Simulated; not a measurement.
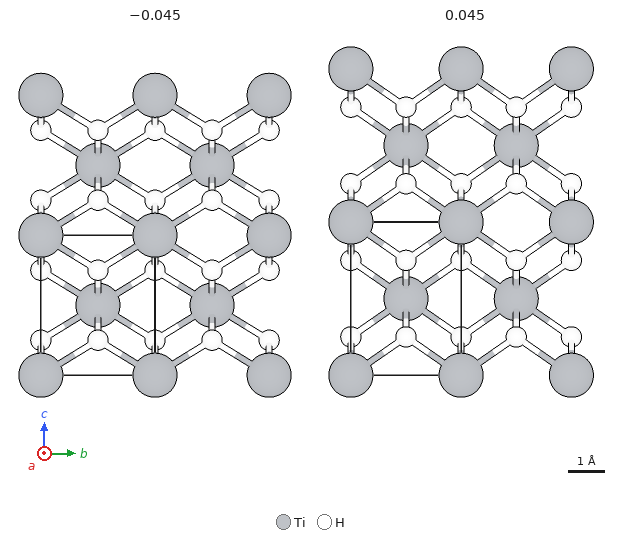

A crystal of TiH$_{2}$ (set up in I4/mmm), under uniaxial strain along c (a, b relaxed, atoms fixed by symmetry), with energies (extrapolated to zero smearing) counted from the relaxed crystal, which is the row at zero. The picture shows the first and the last member. Style: ball-and-stick. Shown: the cell of the calculation, repeated 1 × 2 × 2 with one cell outlined, along the a axis.

Computed with an electronic-structure code: DFT PBEsol, scalar-relativistic, plane waves, PAW. (plane-wave cutoff 420 eV; k-point mesh 12 × 12 × 8; occupations gaussian; smearing width 0.1 eV; no spin polarisation; force threshold 0.008 eV/Å)

| strain | energy (meV/atom) | a (Å) | c (Å) |
| --- | --- | --- | --- |
| −0.045 | 3.76 | 3.223 | 3.953 |
| −0.03 | 1.16 | 3.209 | 4.015 |
| −0.015 | 0.03 | 3.194 | 4.077 |
| 0.0 | 0.00 | 3.176 | 4.140 |
| 0.015 | 0.56 | 3.158 | 4.202 |
| 0.03 | ? | ? | ? |
| 0.045 | 2.37 | 3.114 | 4.326 |

Q: Estimate the missing row from the others, and compare with the calculation.

A: A parabola through three neighbouring rows (0.0, 0.015, 0.045) gives, with Lagrange weights, (−0.3333)(0.00) + (1.0000)(0.56) + (0.3333)(2.37) = 1.35 meV/atom. The calculation gives 1.49 meV/atom (a = 3.137 Å, c = 4.264 Å). The estimate is 0.14 meV/atom too low. From the first member to the last: Ti–Ti 3.223 → 3.114 Å, Ti–Ti 3.017 → 3.087 Å, H–Ti 1.891 → 1.896 Å.

The whole series:

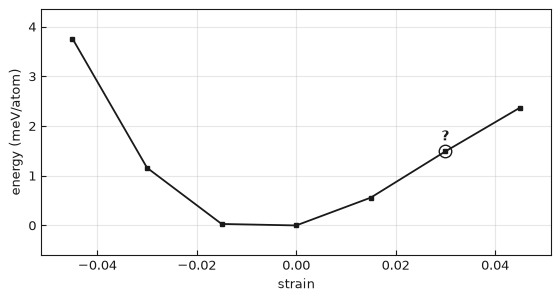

Wall-clock times with 6 atoms in the input, where recorded: PBEsol single point, 4.5 s; PBEsol cell relaxation (6 runs), 47 to 77 s each. They ran on one thread (processor not recorded). Launch command of the longest: `dft run input.yaml --threads 1 --pin off --max-ram 1331MiB --backend cpu --events-out ev --progress --plain --runs-dir out`. Each time covers all that its run computed. The program was a development build.
